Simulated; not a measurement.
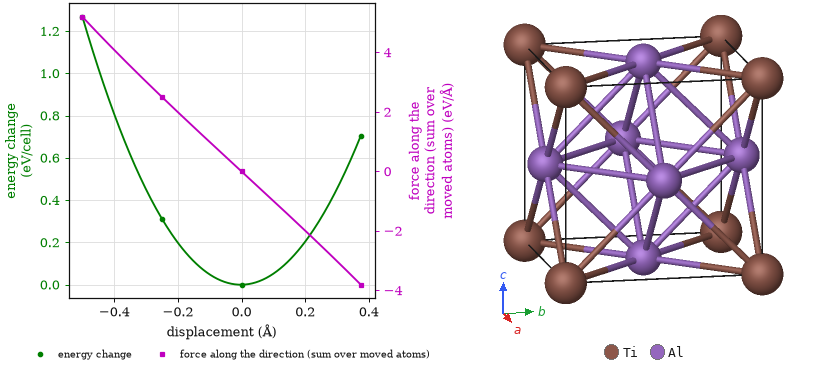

The picture above shows the energy change and force along the direction (sum over moved atoms) against displacement for TiAl₃, space group Pm-3m (No. 221). The cell is drawn beside the plot.

The given structure:
```yaml
crystal:
  lattice:
    - [3.95567, 0.00000, 0.00000]
    - [0.00000, 3.95567, 0.00000]
    - [0.00000, 0.00000, 3.95567]
  atoms:
    - { symbol: Ti, position: [0.00000, 0.00000, 0.00000] }
    - { symbol: Al, position: [0.50000, 0.50000, 0.00000] }
    - { symbol: Al, position: [0.50000, 0.00000, 0.50000] }
    - { symbol: Al, position: [0.00000, 0.50000, 0.50000] }
```

How it was computed, with an electronic-structure code: all atoms of one element of a crystal moved along a line, all else fixed, by plane-wave density functional theory with PAW datasets, free energies less that of the undisturbed cell; scalar-relativistic. Level: r2SCAN, no spin polarisation.

wave cutoff 500 eV; k mesh 12×12×12; occupations Gaussian; smearing width 0.15 eV; k shift (0, 0, 0) (mesh steps); start relaxed; moved element Al; direction (−1, 0, 0) (Cartesian unit vector).

**Is the given structure stable along this path?**

Yes: the energy rises on both sides of the starting structure, which is therefore a minimum along this path.

**Read off the course of the force along the direction (sum over moved atoms).**

It falls from 5.19 eV/Å at displacement −0.500 Å to −3.81 eV/Å at 0.375 Å, and changes sign near 0.00 Å.

Cost: 4 of the runs behind this (r2SCAN single point; inputs of 4 atoms) took 18 to 83 s of wall time each, on one thread of Intel Xeon at 2.5 GHz (Skylake/Cascade Lake). Launch command: `dft run input.yaml --threads 1 --pin off --max-ram 2560MiB --backend cpu --events-out ev --progress --plain --runs-dir out`. The hosts were shared, so the times are rough. The program was a development build.
